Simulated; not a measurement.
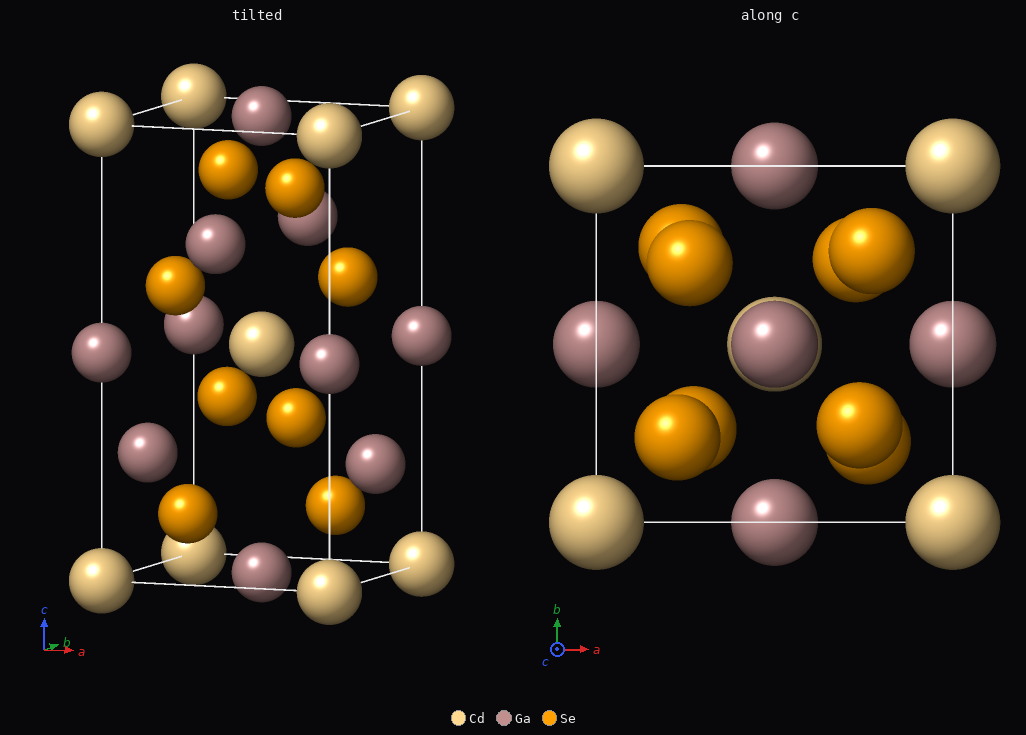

The figure gives a spheres-only picture of the atoms, viewed slightly off an axis and along the c axis. The outline marks the conventional unit cell.

CdGa2Se4, space group I-4 (No. 82), a = 5.868 Å, b = 5.868 Å, c = 10.979 Å, α = 90.00°, β = 90.00°, γ = 90.00°. Provenance: a structure as deposited in the Crystallography Open Database. Earlier steps of the study may have refined or changed the cell and positions. The program was used for an electronic-structure calculation on it.

This one geometry was computed with an electronic-structure code (DFT, plane waves, PAW) at three levels of theory: PBEsol, PBE and r2SCAN.

Q: Which level gives the highest pressure at this volume, and what does that say about its equilibrium volume?

A: Highest: PBE (0.0 GPa), which points to the largest equilibrium volume. Lowest, with the smallest volume: PBEsol (-2.6 GPa). Levels within 0.5 GPa of each other can't be told apart.

Q: How does the band gap change with the level of theory?

A: PBEsol: a gap of 1.24 eV, direct; PBE: a gap of 1.34 eV, direct; r2SCAN: a gap of 1.80 eV, direct.

Q: Collect the results in a table.

A:
| level | cutoff (eV) | k-mesh of the run's cell | gap (eV) | pressure (GPa) |
| --- | --- | --- | --- | --- |
| PBEsol | 420 | 8×8×8 | 1.24 | -2.6 |
| PBE | 420 | 8×8×8 | 1.34 | 0.0 |
| r2SCAN | 500 | 8×8×8 | 1.80 | -2.0 |

Gaps are taken on the k-mesh, the band path or extra points of each run.

Wall times with 7 atoms in the input: PBEsol single point, 5.9 min; PBE single point, 6.1 min; r2SCAN single point, 9.2 min. They ran on 2 threads of Arm Neoverse V1. Launch command: `dft run input.yaml --threads 2 --pin off --max-ram 5120MiB --backend cpu --events-out ev --progress --plain --runs-dir out`. This isn't a like-for-like benchmark. The hosts were shared, and the program was a development build.
